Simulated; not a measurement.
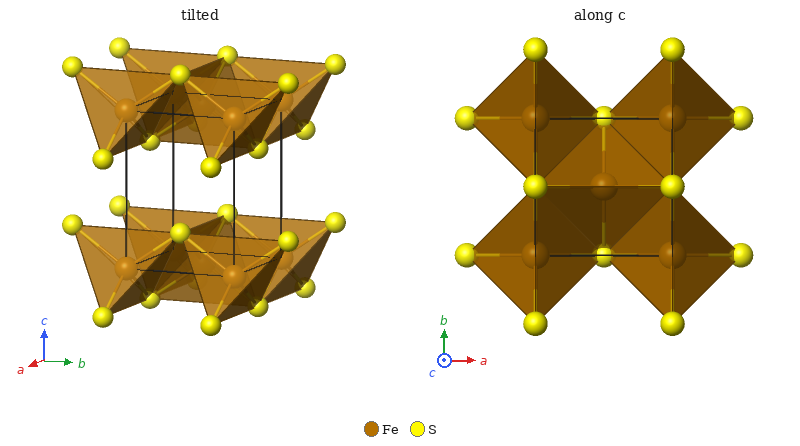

This polyhedral model is shown slightly off an axis and along the c axis. One conventional unit cell is framed, with atoms on its boundary repeated. Some neighbours outside the box are added. Cell: a = 3.57 Å, b = 3.57 Å, c = 4.87 Å, α = 90.00°, β = 90.00°, γ = 90.00°.

The structure was taken from a structure as deposited in the Crystallography Open Database. Earlier steps of the study may have refined or changed the cell and positions. The program was used for an electronic-structure calculation on it.

**Describe the arrangement of the atoms.**

Formula: FeS. Its lattice is primitive tetragonal, its space group P4/nmm (No. 129). Cell content 2 Fe, 2 S; Z = 2. The polyhedra are FeS4 tetrahedra; they share corners and edges. Fe is surrounded by four S in a tetrahedral arrangement at about 2.2 Å. The neighbours of S are four Fe at about 2.2 Å. Some metal-metal contacts may not be counted. The contacts within bonding distance build FeS layers parallel to (001).

Setup: DFT LDA, scalar-relativistic, plane waves, PAW; a cutoff energy of 420 eV, a 12×12×10 mesh of k-points, Gaussian smearing of 0.1 eV, no spin polarisation (a spin-restricted run, not always the ground state).

**Classify it as metallic or gapped, with the value.**

No gap: in this calculation bands cross the Fermi level.

**What are the atomic charges by Bader's partition?**

Fe +0.50 e; S -0.50 e.

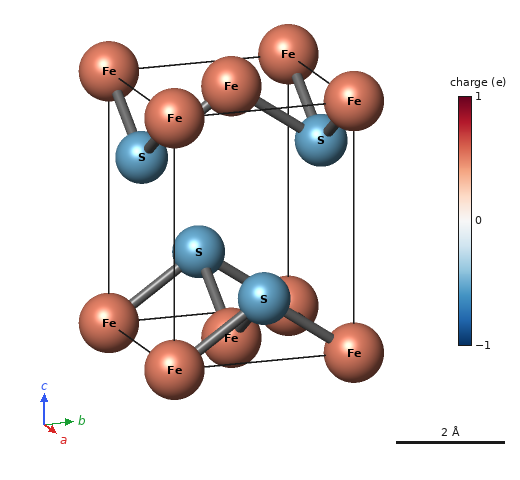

The atoms coloured by those charges. The run's cell of 4 atoms is drawn.

**Do the forces and the stress vanish for this geometry?**

No. The largest force is 0.75 eV/Å, on S. The pressure is -6.3 GPa, so the cell would contract.

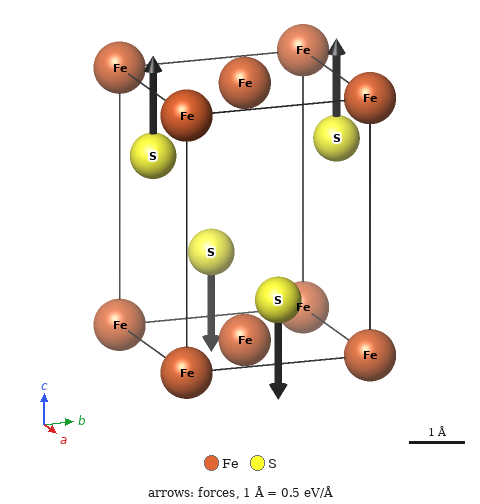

The forces as arrows. The run's cell of 4 atoms is drawn.

Run time: the LDA single point behind this (4 atoms in its input) needed 66 s of wall time on one thread of Intel Xeon Platinum 8488C (Sapphire Rapids). The command was `dft run input.yaml --threads 1 --pin off --max-ram 2560MiB --backend cpu --events-out ev --progress --plain --runs-dir out`. The host was shared with other jobs. The program was a development build.
